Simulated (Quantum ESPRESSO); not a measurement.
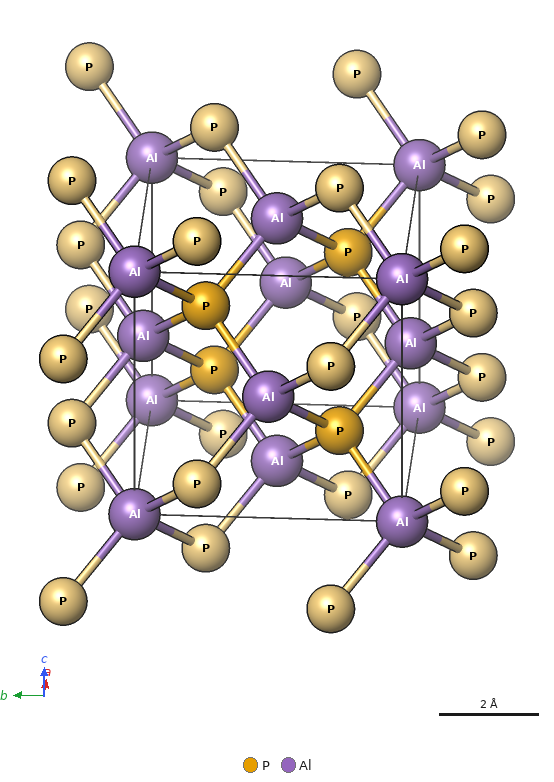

*The input geometry (ball-and-stick view of the cell 4 times as large as that of the calculation, set on its symmetry axes, seen at an oblique angle; neighbours outside the cell are drawn fainter). An atom can appear more than once, as a periodic image.*

# AlP: relaxation of cell and atoms (part 1 of 4)

AlP (F-43m, 2 atoms in the cell), computed with Kohn-Sham DFT of a periodic cell, PBE, SG15 PBE 1.2, no spin polarisation (Quantum ESPRESSO 7.5).

The structure derives from an entry of the Crystallography Open Database.

## What the program printed
```
This program is part of the open-source Quantum ESPRESSO suite
     for quantum simulation of materials; please cite
         "P. Giannozzi et al., J. Phys.:Condens. Matter 21 395502 (2009);
         "P. Giannozzi et al., J. Phys.:Condens. Matter 29 465901 (2017);
         "P. Giannozzi et al., J. Chem. Phys. 152 154105 (2020);
          URL
     in publications or presentations arising from this work. More details at

     Message from routine setup:
     using ibrav=0 with symmetry is DISCOURAGED, use correct ibrav instead

     G-vector sticks info
     --------------------
     sticks:   dense  smooth     PW     G-vecs:    dense   smooth      PW
     Sum        1099    1099    313                23973    23973    3839

     Using Slab Decomposition

     bravais-lattice index     =            0
     lattice parameter (alat)  =       7.2838  a.u.
     unit-cell volume          =     273.2531 (a.u.)^3
     number of atoms/cell      =            2
     number of atomic types    =            2
     number of electrons       =        16.00
     number of Kohn-Sham states=           14
     kinetic-energy cutoff     =      75.0000  Ry
     charge density cutoff     =     300.0000  Ry
     scf convergence threshold =      4.0E-10
     mixing beta               =       0.5000
     number of iterations used =            8  plain     mixing
     energy convergence thresh.=      1.0E-05
     force convergence thresh. =      4.0E-04
     press convergence thresh. =      3.0E-01
     Exchange-correlation= PBE
                           (   1   4   3   4   0   0   0)
     nstep                     =           40

     celldm(1)=   7.283834  celldm(2)=   0.000000  celldm(3)=   0.000000
     celldm(4)=   0.000000  celldm(5)=   0.000000  celldm(6)=   0.000000

     crystal axes: (cart. coord. in units of alat)
               a(1) = (   0.000000   0.707107   0.707107 )
               a(2) = (   0.707107   0.000000   0.707107 )
               a(3) = (   0.707107   0.707107   0.000000 )

     reciprocal axes: (cart. coord. in units 2 pi/alat)
               b(1) = ( -0.707107  0.707107  0.707107 )
               b(2) = (  0.707107 -0.707107  0.707107 )
               b(3) = (  0.707107  0.707107 -0.707107 )

     PseudoPot. # 1 for P  read from file:
     P_ONCV_PBE-1.2.upf
     Pseudo is Norm-conserving, Zval =  5.0
     Generated using ONCVPSP code by D. R. Hamann
     Using radial grid of  602 points,  4 beta functions with:
                l(1) =   0
                l(2) =   0
                l(3) =   1
                l(4) =   1

     PseudoPot. # 2 for Al read from file:
     Al_ONCV_PBE-1.2.upf
     Pseudo is Norm-conserving, Zval = 11.0
     Generated using ONCVPSP code by D. R. Hamann
     Using radial grid of  602 points,  4 beta functions with:
                l(1) =   0
                l(2) =   0
                l(3) =   1
                l(4) =   1

     atomic species   valence    mass     pseudopotential
     P                 5.00    30.97380     P ( 1.00)
     Al               11.00    26.98150     Al( 1.00)

     24 Sym. Ops. (no inversion) found

   Cartesian axes

     site n.     atom                  positions (alat units)
         1        P      tau(   1) = (   1.0606602   1.0606602   1.0606602  )
         2        Al     tau(   2) = (   0.0000000   0.0000000   0.0000000  )

     number of k points=    29  Fermi-Dirac smearing, width (Ry)=  0.0037
                       cart. coord. in units 2pi/alat
        k(    1) = (   0.0000000   0.0000000   0.0000000), wk =   0.0039062
        k(    2) = (   0.0883883   0.0883883  -0.0883883), wk =   0.0312500
        k(    3) = (   0.1767767   0.1767767  -0.1767767), wk =   0.0312500
        k(    4) = (   0.2651650   0.2651650  -0.2651650), wk =   0.0312500
        k(    5) = (  -0.3535534  -0.3535534   0.3535534), wk =   0.0156250
        k(    6) = (   0.1767767   0.0000000   0.0000000), wk =   0.0234375
        k(    7) = (   0.2651650   0.0883883  -0.0883883), wk =   0.0937500
        k(    8) = (   0.3535534   0.1767767  -0.1767767), wk =   0.0937500
        k(    9) = (  -0.2651650  -0.4419417   0.4419417), wk =   0.0937500
        k(   10) = (  -0.1767767  -0.3535534   0.3535534), wk =   0.0937500
        k(   11) = (  -0.0883883  -0.2651650   0.2651650), wk =   0.0937500
        k(   12) = (   0.0000000  -0.1767767   0.1767767), wk =   0.0468750
        k(   13) = (   0.3535534   0.0000000   0.0000000), wk =   0.0234375
        k(   14) = (   0.4419417   0.0883883  -0.0883883), wk =   0.0937500
        k(   15) = (  -0.1767767  -0.5303301   0.5303301), wk =   0.0937500
        k(   16) = (  -0.0883883  -0.4419417   0.4419417), wk =   0.0937500
        k(   17) = (   0.0000000  -0.3535534   0.3535534), wk =   0.0468750
        k(   18) = (   0.5303301  -0.0000000   0.0000000), wk =   0.0234375
        k(   19) = (  -0.0883883  -0.6187184   0.6187184), wk =   0.0937500
        k(   20) = (   0.0000000  -0.5303301   0.5303301), wk =   0.0468750
        k(   21) = (  -0.7071068   0.0000000   0.0000000), wk =   0.0117188
        k(   22) = (   0.3535534   0.1767767   0.0000000), wk =   0.0937500
        k(   23) = (  -0.2651650  -0.4419417   0.6187184), wk =   0.1875000
        k(   24) = (  -0.1767767  -0.3535534   0.5303301), wk =   0.0937500
        k(   25) = (  -0.1767767  -0.5303301   0.7071068), wk =   0.0937500
        k(   26) = (  -0.0883883  -0.4419417   0.6187184), wk =   0.1875000
        k(   27) = (   0.0000000  -0.3535534   0.5303301), wk =   0.0937500
        k(   28) = (  -0.7071068   0.1767767  -0.0000000), wk =   0.0468750
        k(   29) = (  -0.7071068   0.3535534   0.0000000), wk =   0.0234375

     Dense  grid:    23973 G-vectors     FFT dimensions: (  45,  45,  45)

     Initial potential from superposition of free atoms

     starting charge      15.8961, renormalised to      16.0000
     Starting wfcs are random

     Self-consistent Calculation

     iteration #  1     ecut=    75.00 Ry     beta= 0.50
     Davidson diagonalization with overlap
     ethr =  1.00E-02,  avg # of iterations =  8.2

     Threshold (ethr) on eigenvalues was too large:
     Diagonalizing with lowered threshold

     Davidson diagonalization with overlap
     ethr =  6.99E-04,  avg # of iterations =  1.5

     total energy              =    -151.67928576 Ry
     estimated scf accuracy    <       0.10862272 Ry

     iteration #  2     ecut=    75.00 Ry     beta= 0.50
     Davidson diagonalization with overlap
     ethr =  6.79E-04,  avg # of iterations =  2.0

     total energy              =    -151.69685905 Ry
     estimated scf accuracy    <       0.00738678 Ry

     iteration #  3     ecut=    75.00 Ry     beta= 0.50
     Davidson diagonalization with overlap
     ethr =  4.62E-05,  avg # of iterations =  2.9

     total energy              =    -151.69702403 Ry
     estimated scf accuracy    <       0.00154582 Ry

     iteration #  4     ecut=    75.00 Ry     beta= 0.50
     Davidson diagonalization with overlap
     ethr =  9.66E-06,  avg # of iterations =  2.4

     total energy              =    -151.69707083 Ry
     estimated scf accuracy    <       0.00000969 Ry

     iteration #  5     ecut=    75.00 Ry     beta= 0.50
     Davidson diagonalization with overlap
     ethr =  6.06E-08,  avg # of iterations =  3.6

     total energy              =    -151.69707545 Ry
     estimated scf accuracy    <       0.00000210 Ry

     iteration #  6     ecut=    75.00 Ry     beta= 0.50
     Davidson diagonalization with overlap
     ethr =  1.31E-08,  avg # of iterations =  2.0

     total energy              =    -151.69707596 Ry
     estimated scf accuracy    <       0.00000006 Ry

     iteration #  7     ecut=    75.00 Ry     beta= 0.50
     Davidson diagonalization with overlap
     ethr =  3.56E-10,  avg # of iterations =  2.0

     total energy              =    -151.69707597 Ry
     estimated scf accuracy    <          4.1E-09 Ry

     iteration #  8     ecut=    75.00 Ry     beta= 0.50
     Davidson diagonalization with overlap
     ethr =  2.56E-11,  avg # of iterations =  1.9

     total energy              =    -151.69707597 Ry
     estimated scf accuracy    <          5.8E-10 Ry

     iteration #  9     ecut=    75.00 Ry     beta= 0.50
     Davidson diagonalization with overlap
     ethr =  3.65E-12,  avg # of iterations =  2.0

     End of self-consistent calculation

          k = 0.0000 0.0000 0.0000 (  2975 PWs)   bands (ev):

   -96.1218 -57.6196 -57.6196 -57.6196  -5.2299   6.3141   6.3141   6.3141
     9.6371  10.8764  10.8764  10.8764  15.1833  15.1833

          k = 0.0884 0.0884-0.0884 (  2990 PWs)   bands (ev):

   -96.1218 -57.6196 -57.6196 -57.6196  -5.0565   5.0855   6.1641   6.1641
    10.0406  11.1619  11.1619  11.4198  14.6909  14.6909

          k = 0.1768 0.1768-0.1768 (  2971 PWs)   bands (ev):

   -96.1218 -57.6197 -57.6196 -57.6196  -4.5684   3.1251   5.8667   5.8667
     9.6544  11.4706  11.4706  13.2702  14.6680  14.6680

          k = 0.2652 0.2652-0.2652 (  2986 PWs)   bands (ev):

   -96.1218 -57.6199 -57.6196 -57.6196  -3.9117   1.4736   5.6289   5.6289
     9.2789  11.2827  11.2827  14.5006  16.0634  16.0634

          k =-0.3536-0.3536 0.3536 (  2998 PWs)   bands (ev):

   -96.1218 -57.6199 -57.6196 -57.6196  -3.5389   0.7568   5.5428   5.5428
     9.1438  11.1398  11.1398  14.6028  17.8683  17.8683

          k = 0.1768 0.0000 0.0000 (  2986 PWs)   bands (ev):

   -96.1218 -57.6196 -57.6196 -57.6196  -4.9983   5.2005   5.8371   5.8371
    10.2641  10.7321  11.6698  11.6698  13.7772  15.4788

          k = 0.2652 0.0884-0.0884 (  2971 PWs)   bands (ev):

   -96.1218 -57.6197 -57.6196 -57.6196  -4.6127   3.6875   5.4656   5.5370
    10.0497  11.1126  12.1099  12.2654  14.1979  15.6443

          k = 0.3536 0.1768-0.1768 (  2997 PWs)   bands (ev):

   -96.1218 -57.6198 -57.6196 -57.6196  -3.9959   2.0166   5.0916   5.2549
     9.8331  11.2198  12.1657  12.7835  15.9080  16.7688

          k =-0.2652-0.4419 0.4419 (  3001 PWs)   bands (ev):

   -96.1218 -57.6199 -57.6197 -57.6196  -3.4710   0.9692   4.7192   5.2722
     9.7402  11.0210  11.7965  14.4371  16.3688  17.8508

          k =-0.1768-0.3536 0.3536 (  3005 PWs)   bands (ev):

   -96.1218 -57.6199 -57.6197 -57.6196  -3.6022   1.2115   4.5680   5.5026
     9.9067  11.1260  11.6297  14.5743  15.6067  17.0198

          k =-0.0884-0.2652 0.2652 (  2999 PWs)   bands (ev):

   -96.1218 -57.6198 -57.6196 -57.6196  -4.2187   2.5389   4.7169   5.8619
    10.2728  11.4516  11.6301  13.1202  13.9570  16.7934

          k = 0.0000-0.1768 0.1768 (  2984 PWs)   bands (ev):

   -96.1218 -57.6197 -57.6196 -57.6196  -4.7767   4.1194   5.2964   6.1676
    10.5815  11.0444  11.3112  12.3647  13.7776  15.2581

          k = 0.3536 0.0000 0.0000 (  2978 PWs)   bands (ev):

   -96.1218 -57.6197 -57.6196 -57.6196  -4.3407   3.4155   5.0137   5.0137
     9.1777  10.4128  13.4155  13.4155  14.3409  16.3588

          k = 0.4419 0.0884-0.0884 (  2994 PWs)   bands (ev):

   -96.1218 -57.6198 -57.6197 -57.6197  -3.8182   2.3264   4.4064   4.7487
     9.0728  10.3160  13.4011  13.8343  16.4354  17.3849

          k =-0.1768-0.5303 0.5303 (  3004 PWs)   bands (ev):

   -96.1218 -57.6199 -57.6197 -57.6197  -3.2738   1.3912   3.6343   4.7519
     9.1110  11.6418  13.2365  13.4566  17.1820  17.9490

          k =-0.0884-0.4419 0.4419 (  3007 PWs)   bands (ev):

   -96.1218 -57.6199 -57.6198 -57.6197  -3.1880   1.2869   3.2004   5.0188
     9.4459  12.4916  13.0444  14.0084  15.5383  15.7892

          k = 0.0000-0.3536 0.3536 (  3008 PWs)   bands (ev):

   -96.1218 -57.6198 -57.6197 -57.6196  -3.6613   1.9527   3.4665   5.4640
    10.0963  12.4344  12.5299  12.9429  13.9761  17.4396

          k = 0.5303-0.0000 0.0000 (  3010 PWs)   bands (ev):

   -96.1218 -57.6199 -57.6197 -57.6197  -3.4269   1.7844   4.4077   4.4077
     8.2642   9.1896  15.5183  15.5183  16.8219  17.7840

          k =-0.0884-0.6187 0.6187 (  3003 PWs)   bands (ev):

   -96.1218 -57.6199 -57.6197 -57.6197  -3.0102   1.2527   3.7073   4.3419
     8.3624   9.6106  15.6209  15.6652  17.6789  18.2368

          k = 0.0000-0.5303 0.5303 (  3004 PWs)   bands (ev):

   -96.1218 -57.6199 -57.6198 -57.6197  -2.9018   1.2681   2.8694   4.5660
     8.7500  11.4470  14.7999  15.0878  15.7130  16.1686

          k =-0.7071 0.0000 0.0000 (  3002 PWs)   bands (ev):

   -96.1218 -57.6199 -57.6197 -57.6197  -2.8708   0.9821   4.1931   4.1931
     7.8850   8.7914  17.4257  17.4258  18.4069  18.4282

          k = 0.3536 0.1768 0.0000 (  2995 PWs)   bands (ev):

   -96.1218 -57.6198 -57.6197 -57.6196  -4.1550   2.8024   4.4036   5.3920
    10.1763  11.1663  11.7727  13.1459  14.6959  17.1479

          k =-0.2652-0.4419 0.6187 (  3010 PWs)   bands (ev):

   -96.1218 -57.6199 -57.6197 -57.6196  -3.5533   1.6832   3.8367   5.0054
    10.2804  11.1242  12.3734  13.4471  15.8275  17.7100

          k =-0.1768-0.3536 0.5303 (  2990 PWs)   bands (ev):

   -96.1218 -57.6199 -57.6197 -57.6197  -3.2234   1.1189   3.7025   4.8164
    10.2790  10.8567  13.2253  14.0498  15.3445  17.8225

          k =-0.1768-0.5303 0.7071 (  2992 PWs)   bands (ev):

   -96.1218 -57.6199 -57.6197 -57.6197  -3.3215   1.6912   3.7920   4.3075
     9.3157  10.2405  13.2052  15.4643  16.5390  18.3124

          k =-0.0884-0.4419 0.6187 (  3007 PWs)   bands (ev):

   -96.1218 -57.6199 -57.6198 -57.6197  -2.9617   1.3408   3.1064   4.1388
     9.7125  11.5850  12.8374  14.7245  15.9201  18.3408

          k = 0.0000-0.3536 0.5303 (  3009 PWs)   bands (ev):

   -96.1218 -57.6198 -57.6198 -57.6197  -3.0869   1.4764   2.9522   4.4662
    10.1777  11.9585  12.5787  14.3012  15.4410  16.7112

          k =-0.7071 0.1768-0.0000 (  2998 PWs)   bands (ev):

   -96.1218 -57.6199 -57.6197 -57.6197  -2.8461   1.1486   3.6446   3.7905
     8.9694   9.9162  14.9946  15.3706  17.5904  18.2901

          k =-0.7071 0.3536 0.0000 (  3028 PWs)   bands (ev):

   -96.1218 -57.6198 -57.6198 -57.6197  -2.8207   1.3749   3.1199   3.4773
    10.6498  12.2833  12.4755  12.7072  17.6514  18.2894

     the Fermi energy is     7.1098 ev

!    total energy              =    -151.69707597 Ry
     estimated scf accuracy    <          2.6E-11 Ry
     smearing contrib. (-TS)   =      -0.00000000 Ry
     internal energy E=F+TS    =    -151.69707597 Ry

     The total energy is F=E-TS. E is the sum of the following terms:
     one-electron contribution =    -104.51699666 Ry
     hartree contribution      =      45.42845600 Ry
     xc contribution           =     -19.06126930 Ry
     ewald contribution        =     -73.54726601 Ry

     convergence has been achieved in   9 iterations

     Forces acting on atoms (cartesian axes, Ry/au):

     atom    1 type  1   force =     0.00000000    0.00000000    0.00000000
     atom    2 type  2   force =     0.00000000    0.00000000    0.00000000

     Total force =     0.000000     Total SCF correction =     0.000000

     Computing stress (Cartesian axis) and pressure

          total   stress  (Ry/bohr**3)                   (kbar)     P=       26.60
   0.00018085  -0.00000000  -0.00000000           26.60       -0.00       -0.00
  -0.00000000   0.00018085  -0.00000000           -0.00       26.60       -0.00
  -0.00000000   0.00000000   0.00018085           -0.00        0.00       26.60

     BFGS Geometry Optimization
     Energy error            =      6.7E-04 Ry
     Gradient error          =      0.0E+00 Ry/Bohr
     Cell gradient error     =      2.7E+01 kbar

     number of scf cycles    =   1
     number of bfgs steps    =   0

     enthalpy           new  =    -151.6970759689 Ry

     new trust radius        =       0.0149475200 bohr
     new conv_thr            =       0.0000000004 Ry

     new unit-cell volume =    276.97624 a.u.^3 (    41.04364 Ang^3 )
     density =      2.34475 g/cm^3
```

Time and hardware: the PBE cell relaxation behind this (2 atoms in its input) took 80 s of wall time on one thread of Arm Neoverse V2. The command was `OMP_NUM_THREADS=1 pw.x -in pw.in > pw.out`. The host was shared, so the time is rough.
